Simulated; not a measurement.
# Al: single-point calculation

- system: Al (slab, 12 atoms in the cell)
- method: DFT PBE, scalar-relativistic, plane waves, PAW, no spin polarisation

The structure derives from an entry of the Crystallography Open Database. It belongs to a series of runs on one base structure; here: the film alone at its places in the stack. Figures and captions count atoms from 1; the log counts them from 0 in places.

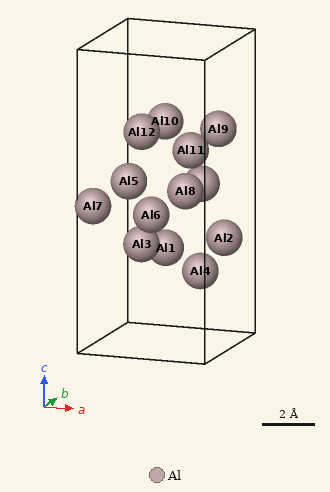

Fig. 1: The structure (spheres-only view of the cell of the calculation, with the vacuum cut short, seen slightly off an axis; atoms are numbered from 1 in the order of the input).

Key numbers:

| quantity | value |
| --- | --- |
| outcome | converged |
| electrons treated | 36 |
| free energy | −6445.7527 eV |
| work function, top face | 4.03 eV |
| work function, bottom face | 4.00 eV |
| Fermi energy | −1.205 eV |
| gap on the k-point mesh | none (metallic) |
| work function (upper face) | 4.03 eV |
| largest force (length of the vector) | 0.588 eV/Å |
| hardware | 4 threads of Intel Xeon @ 2.90GHz (Ice Lake), 32 GiB of memory available, shared host |
| wall time | 13 s (CPU time 50 s) |
| peak memory | 1.3 GiB |

Notes:

Warnings of the run: the exchange-correlation potential is rough where the density is thin.

The input:
```yaml
crystal:
  lattice:
    - [5.2931304608, 0.0, 0.0]
    - [0.0, 5.6802178802, 0.0]
    - [0.0, 0.0, 28.4770942347]
  atoms:
    - { symbol: Al, position: [0.3754402169, 0.8038141738, 0.5576128114] }
    - { symbol: Al, position: [0.8739542726, 0.7021764185, 0.5836332018] }
    - { symbol: Al, position: [0.3727818851, 0.3283834867, 0.583625163] }
    - { symbol: Al, position: [0.874371167, 0.2271063329, 0.5576728438] }
    - { symbol: Al, position: [0.1723083528, 0.5856926528, 0.6575376811] }
    - { symbol: Al, position: [0.5948151359, 0.9591919307, 0.6441977333] }
    - { symbol: Al, position: [0.0948088325, 0.0692696946, 0.6440555977] }
    - { symbol: Al, position: [0.6725077753, 0.4426592711, 0.6573855425] }
    - { symbol: Al, position: [0.8519300616, 0.6436666525, 0.7388393] }
    - { symbol: Al, position: [0.335286901, 0.8936636356, 0.7307999212] }
    - { symbol: Al, position: [0.8357070118, 0.1333824277, 0.7307337203] }
    - { symbol: Al, position: [0.3531231231, 0.3834574015, 0.7387957891] }
basis:
  ecutwfc: 420
kpoints:
  mp_grid: { grid: [7, 6, 1] }
hamiltonian:
  xc: pbe
scf:
  occupations: { method: gaussian, width: 0.1 }
output:
  forces: true
  stress: true
  eigenvalues: true
  write_density: true
  write_potential: true
  elf: true
  volumetric_format: npy
efield:
  axis: 3
  dipole_correction: true
  ramp_width: 0.04
```

Launch command:
```bash
dft run input.yaml --threads 4 --pin off --max-ram 10240MiB --backend cpu --events-out ev --progress --plain --runs-dir out
```

Output:
```
Engine: dft, x86_64-unknown-linux-gnu
Pseudopotentials: kind: paw
Pseudopotential: Al, paw, valence charge 3, recommended cutoff 420 eV (normal), Al.paw
Functional definition: PBE
  parameter kappa = 0.804
  parameter beta = 0.06672455060314922
  exchange = pbe_x(kappa = kappa, mu = beta*pi^2/3)
  correlation = pbe_c(beta = beta)
Crystal: 12 atoms, lattice volume = 856.196 Å³
Basis set: ecut = 420 eV, 16697 PW (Γ), exchange–correlation on 72×80×384 points (8 copies of the dense FFT grid, shifted against one another)
Bands: 30, of which v1, the nominal top of the filled ones, is band 18 counted from 1 (17 counted from 0)
Symmetry: 1 space group operations
Space group: P1 (ITA 1), of the structure as read, at distance tolerance 9.5e-5 Å
k-points: 22 of 42 (time reversal used)
Non-local potential: Al, projectors of the file, l = 0: 2, l = 1: 2, l = 2: 1
PAW form: soft (Blöchl's): semilocal exchange-correlation on the pseudo side does not see the compensation charge
PAW one-centre angular grid: Al, 110 points (default); XC on 64 Gauss nodes
Initial density: superposition of atomic densities (neutral atoms: chi_scale 0, normalization atom), corrected by the library's trained network
Initial wavefunctions: pseudopotential atomic-orbital guess
Functional: x = pbe(κ = 0.804, μ = 0.2195149727645171), c = pbe(β = 0.06672455060314922)
SCF iter   1: F=—  HF=-6445.767951 eV  |F-HF|=—  |Δ(HF+E_count)|=         —  Δρ=1.35e-3  dr2=3.36e-1  ethr=1.77e-3  p=-0.024 e·Å  D=-5.12e-3 V/Å  ΔV_dip=0.15 eV  dr2_dipole=8.55e-2  V_vac-E_F(+/−)=4.14/3.99 eV  ⟨swp⟩=9.7  Hψ=4430  notcnv=0
efield: sawtooth ramp at fractional position 0.1282 (placed from the atoms, in the widest stretch of the axis that holds none; the zero of the levels goes with the place), width 0.0400; the density the first Hamiltonian is built on has a dipole p = -0.024 e·Å; the dipole correction subtracts the counter field D = -5.12e-3 V/Å, which shifts the + side's vacuum level by +0.15 eV against the − side's; the planar-averaged density in the ramp window peaks in size at 4.8e-7 e/Å³
preconditioner: auto → LDOS  [metal: Δε(μ)=0.015 eV  Ē_g=5.780 eV  σ=0.100 eV  W_gap=0.08  n_scr=54 (ndim 8)  ℏωp=7.6 eV  f_vac=0.641  D(μ)=6.73/eV (n_scr^D=22)  β→1.0]
SCF iter   2: F=—  HF=-6445.752082 eV  |F-HF|=—  |Δ(HF+E_count)|=   1.59e-2  Δρ=4.25e-4  dr2=3.48e-3  ethr=9.33e-4  p=-0.002 e·Å  D=-4.40e-4 V/Å  ΔV_dip=0.01 eV  dr2_dipole=1.37e-4  V_vac-E_F(+/−)=4.04/4.03 eV  ⟨swp⟩=1.0  Hψ=836  notcnv=0  defer=18
SCF iter   3: F=—  HF=-6445.752638 eV  |F-HF|=—  |Δ(HF+E_count)|=   5.56e-4  Δρ=1.20e-4  dr2=1.00e-3  ethr=9.67e-6  p=-0.006 e·Å  D=-1.22e-3 V/Å  ΔV_dip=0.03 eV  dr2_dipole=2.16e-4  V_vac-E_F(+/−)=4.04/4.00 eV  ⟨swp⟩=2.2  Hψ=966  notcnv=0  defer=18
SCF iter   4: F=—  HF=-6445.752657 eV  |F-HF|=—  |Δ(HF+E_count)|=   1.89e-5  Δρ=2.96e-5  dr2=2.29e-5  ethr=2.78e-6  p=-0.004 e·Å  D=-8.80e-4 V/Å  ΔV_dip=0.03 eV  dr2_dipole=6.76e-9  V_vac-E_F(+/−)=4.03/4.00 eV  ⟨swp⟩=2.5  Hψ=851  notcnv=0  defer=18
SCF iter   5: F=—  HF=-6445.752700 eV  |F-HF|=—  |Δ(HF+E_count)|=   4.37e-5  Δρ=6.88e-6  dr2=8.74e-7  ethr=6.36e-8  p=-0.004 e·Å  D=-9.27e-4 V/Å  ΔV_dip=0.03 eV  dr2_dipole=1.77e-9  V_vac-E_F(+/−)=4.03/4.00 eV  ⟨swp⟩=2.5  Hψ=1063  notcnv=0  defer=18
SCF iter   6: F=-6445.752702 eV  HF=-6445.752702 eV  |F-HF|=1.06e-7  |Δ(HF+E_count)|=   1.31e-6  Δρ=1.57e-6  dr2=4.44e-8  ethr=2.78e-10  p=-0.004 e·Å  D=-9.46e-4 V/Å  ΔV_dip=0.03 eV  dr2_dipole=1.87e-9  V_vac-E_F(+/−)=4.03/4.00 eV  ⟨swp⟩=24.8  Hψ=6830  notcnv=0
SCF 1 converged in 6 iterations: F = -6445.752702 eV  dr2 = 4.44e-8
  greatest PAW one-centre occupation: 0.506 electrons in one spin orbital (limit 2), on the Al atom at site 0 (counted from 0), in its partial waves of l = 0
```

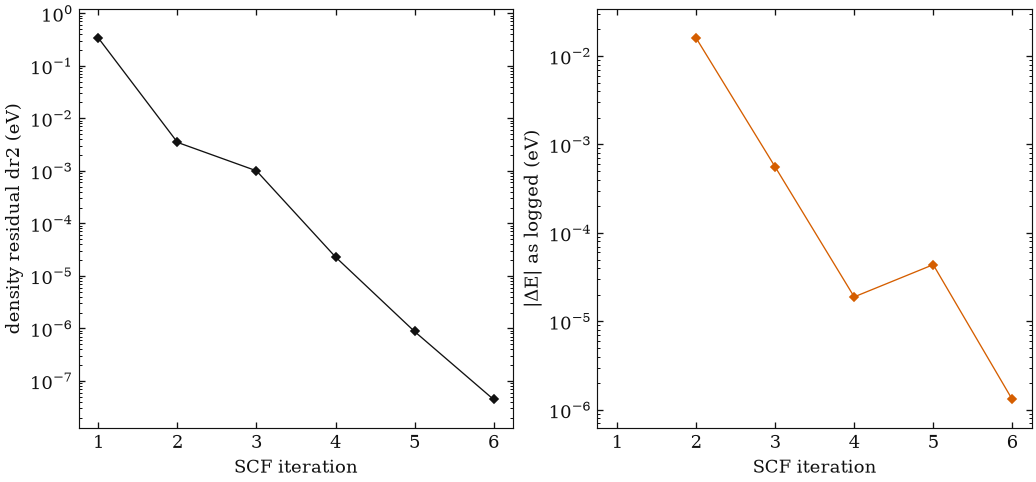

Fig. 2: Convergence of the self-consistent field: density residual dr2 and size of the energy change against the SCF iteration. The residual falls at every step.

```
WARN: The input density's exchange-correlation potential varies sharply where the density is thin. Do not read a vacuum level from v_tot or v_xc, or from such a field of the output density. On a cell that repeats whose density bears no net charge and no dipole along the vacuum's axis use v_es (v_loc + v_h of the components); under efield.dipole_correction with no amplitude use v_es + v_field, which holds any external_charges[].barrier, or the levels of the report's work_function block, which leave it out; under a non-zero efield.amplitude the vacuum is tilted and has no level; on a cell that repeats and bears such a dipole with no correction it is tilted too, and efield.dipole_correction with no amplitude gives each side of its ramp a level where efield: is served; in a cell that repeats whose density bears a net charge (total_charge, or a fill off its count) it is curved and has none; of a slab under crystal.periodic whose density bears no net charge use v_es, which has a level on each side, short of where the two are joined; of another it falls or rises all the way out and has none; of a slab beside external_charges read slab_vacuum_level instead, which it has where they leave it neutral. The grid or the basis barely resolves most such structure, and the values can differ between equally converged runs; as a rule a tighter scf.convergence.dr2_threshold does not remove it. Where the density itself ripples (under the LDA too) a higher basis.ecutwfc lessens it. The files hold the spikes' plane waves up to the density's cutoff. Files: v_tot and the like, and their columns of v_z.tsv (output.write_potential); v_xc and the like, and their columns of v_comp_z.tsv (output.write_potential_components); where files of the output density stand in their place, no point of their own thin density is over the threshold below, and this is of outcome.potential() and, of a run that writes arrays (npy), the arrays of these names. Measured: with its Gaussian average of σ = 0.25 Å subtracted twice, the exchange-correlation potential is over 0.1 eV at 28 of the grid points where the equally averaged density (valence and model cores) is under 1e-3 e/Å³, and 0.124 eV at the most among them, at an averaged density of 1.3e-7 e/Å³. See output.write_potential in the manual, Limitations
SCF converged after 6 iterations
Free energy (F): -6445.752702 eV
Harris-Foulkes:  -6445.752702 eV  (|F-HF|=1.06e-7)
Internal energy: -6445.718336 eV  (E = F + TS)
E sigma→0 (E₀):  -6445.735519 eV
Entropy (-TS):   -0.034366 eV (-2.864 meV/atom)
Fermi energy:    -1.204636 eV
Dipole field:    D = -0.000918 V/Å  (p = -0.004342 e·Å, saw-weighted, corrected)
Work function:   Φ+ = 4.0280 eV   Φ− = 4.0018 eV
Levels:          The Fermi level and band energies are counted from a zero that moves with the ramp; work functions are not
--- Per-component energies (eV) ---
  E_band       = -183.343501
  E_kinetic    = 249.566134
  E_local      = -10451.572731  (includes V_loc(G=0)·N_el)
  E_nonlocal   = 127.204890
  E_hartree    = 5132.331205
  E_xc         = -463.788174
  E_vxc        = -329.906394  (∫ρ·V_xc dr)
  E_paw        = -5607.156278  (= ΣΔE_a)
  E_vpaw       = -43.299010  (= ΣTr[D̂ρ^β])
  E_aug_tail   = -0.000024  (compensation charges beyond the density's cutoff)
  E_efield     = 0.000002  (sawtooth field / dipole correction)
  E_vefield    = 0.003624  (∫n·V_field dr)
  E_ewald      = 4567.696640
  E_smearing   = -0.034366  (= −TS)
  E_closure    = -0.000000  (closes the sum)
  Σ components = -6445.752702   (vs F -6445.752702, Δ=0.00e0)
--- Forces (eV/Å), atoms counted from 1 ---
  atom   1  Al    -0.12322636     0.29596523     0.46177555
  atom   2  Al     0.09184716     0.20920540    -0.53451521
  atom   3  Al     0.09352170    -0.21683483    -0.53875627
  atom   4  Al    -0.12992435    -0.29682934     0.46179660
  atom   5  Al     0.04022340     0.08317423    -0.03418280
  atom   6  Al    -0.02238786     0.08648724     0.16949147
  atom   7  Al    -0.01758353    -0.08416268     0.17223218
  atom   8  Al     0.04313482    -0.08183361    -0.03389616
  atom   9  Al    -0.03700809    -0.10978343    -0.06356050
  atom  10  Al     0.05353833    -0.10280356     0.00273979
  atom  11  Al     0.05148764     0.11052251     0.00066340
  atom  12  Al    -0.04361751     0.10689463    -0.06382561
  max |Σ_I F_I| component: 3.76e-5 eV/Å
--- Stress (GPa, compression-positive) ---
       -1.291777       0.002751       0.070646
        0.002751      -1.085980       0.005043
        0.070646       0.005043      -0.147307
  P = ⅓ Tr σ = -0.8417 GPa (-8.417 kbar)
--- Band table (eV; the first three rows and the last of 22) ---
  k-point 0: bands = ["-11.2914", "-9.5461", "-6.9964", "-6.9089", "-6.7532", "-6.2748", "-5.9992", "-5.0823", "-5.0587", "-4.4377", "-4.3798", "-4.0315", "-2.8337", "-2.5525", "-2.2448", "-1.9766", "-1.9623", "-1.6454", "-1.3441", "-1.1608", "-0.8688", "-0.3177", "-0.2903", "-0.0168", "0.3132", "0.4267", "0.6591", "0.7550", "1.3468", "1.5700"]
  k-point 1: bands = ["-11.1651", "-9.4213", "-8.1721", "-6.8591", "-6.5028", "-6.1009", "-5.8908", "-5.2071", "-4.3896", "-4.3094", "-3.9694", "-3.7709", "-3.5163", "-3.1973", "-3.0134", "-1.9122", "-1.6108", "-1.4986", "-1.3359", "-1.1563", "-0.7819", "-0.4806", "-0.1375", "0.0430", "0.6774", "0.8445", "1.0566", "1.4253", "1.6293", "1.6846"]
  k-point 2: bands = ["-10.7872", "-9.2888", "-9.0417", "-7.5572", "-6.4893", "-5.7698", "-5.5237", "-5.0436", "-4.4202", "-4.0667", "-4.0522", "-3.7884", "-3.4713", "-3.2962", "-2.6503", "-2.3803", "-2.1676", "-1.6668", "-1.3784", "-1.2079", "-0.3328", "-0.0415", "0.1675", "0.6449", "0.8831", "0.9465", "1.3649", "1.6538", "1.6876", "2.0600"]
  k-point 21: bands = ["-10.2054", "-9.4647", "-8.4721", "-7.7523", "-7.2025", "-6.4990", "-5.9320", "-5.5857", "-5.1032", "-4.7626", "-4.2932", "-3.6691", "-2.9696", "-2.8230", "-2.5759", "-2.2275", "-2.1745", "-1.8537", "-0.8990", "-0.2848", "-0.0821", "0.1062", "0.5819", "0.8090", "0.9674", "1.1836", "1.3948", "2.1810", "2.6380", "2.7983"]
```

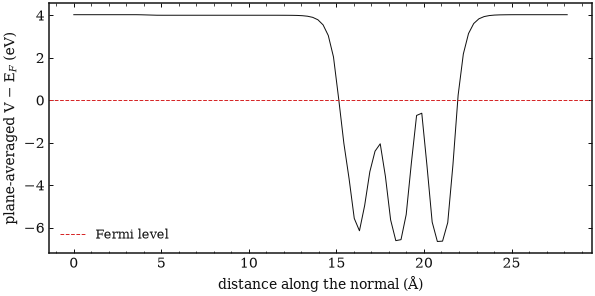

Fig. 3: Plane average of the electrostatic potential energy of an electron across the cell, from the Fermi level. The vacuum level lies 4.03 eV above the Fermi level on the upper side and 4.00 eV on the lower.

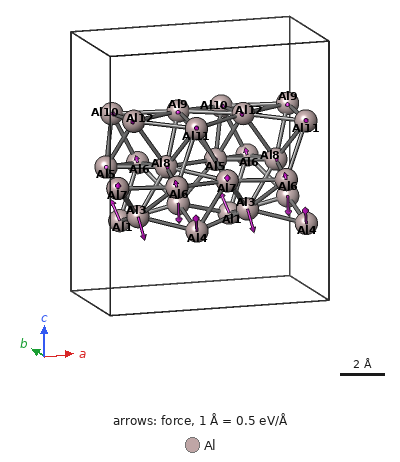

Fig. 4: Forces on the atoms as pink arrows (ball-and-stick view of the 2 × 1 repeat of the cell, with the vacuum cut short, seen slightly off an axis; atoms are numbered from 1 in the order of the input). The largest act on Al3 (0.59 eV/Å); Al2 (0.58 eV/Å); Al1, Al4 (0.56 eV/Å); Al6, Al7 (0.19 eV/Å). The geometry is not a stationary point of this energy.

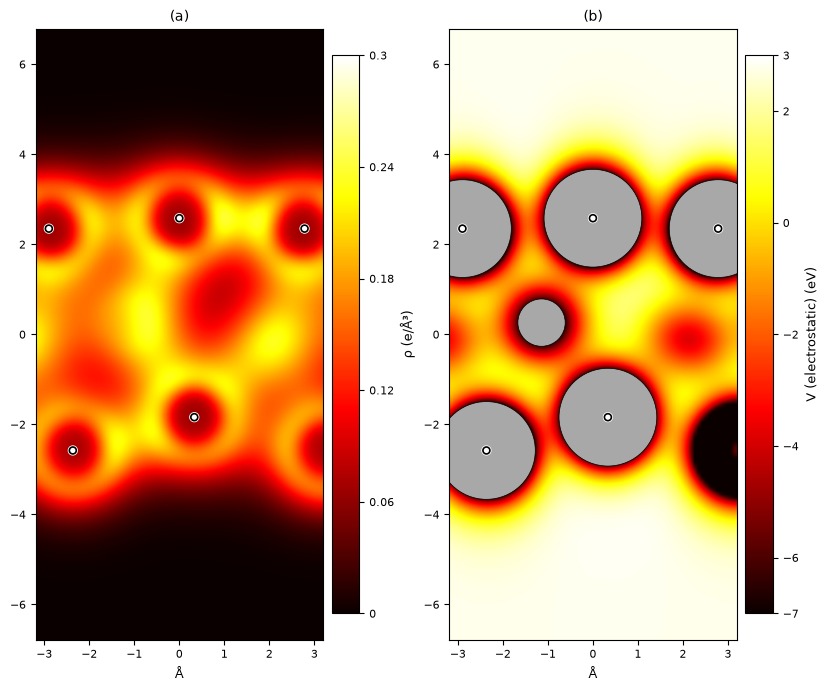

Fig. 5: (a) valence pseudo-density; (b) electrostatic potential (local pseudopotential plus Hartree) felt by an electron on the (100) plane of the calculation cell, a cut from vacuum to vacuum. Circles mark the nuclei in the plane (Al). Grey discs, where drawn, cover atomic cores. Al–Al (2.80 Å): ρ at the midpoint is about 0.21 e/Å³. Al–Al (2.91 Å): ρ is about 0.19 e/Å³ halfway. Al–Al (2.91 Å): the density is about 0.19 e/Å³ at the midpoint. The density dies away to nearly zero in the vacuum. In a PAW calculation such maps are meaningful between the atoms, not at the nuclei.
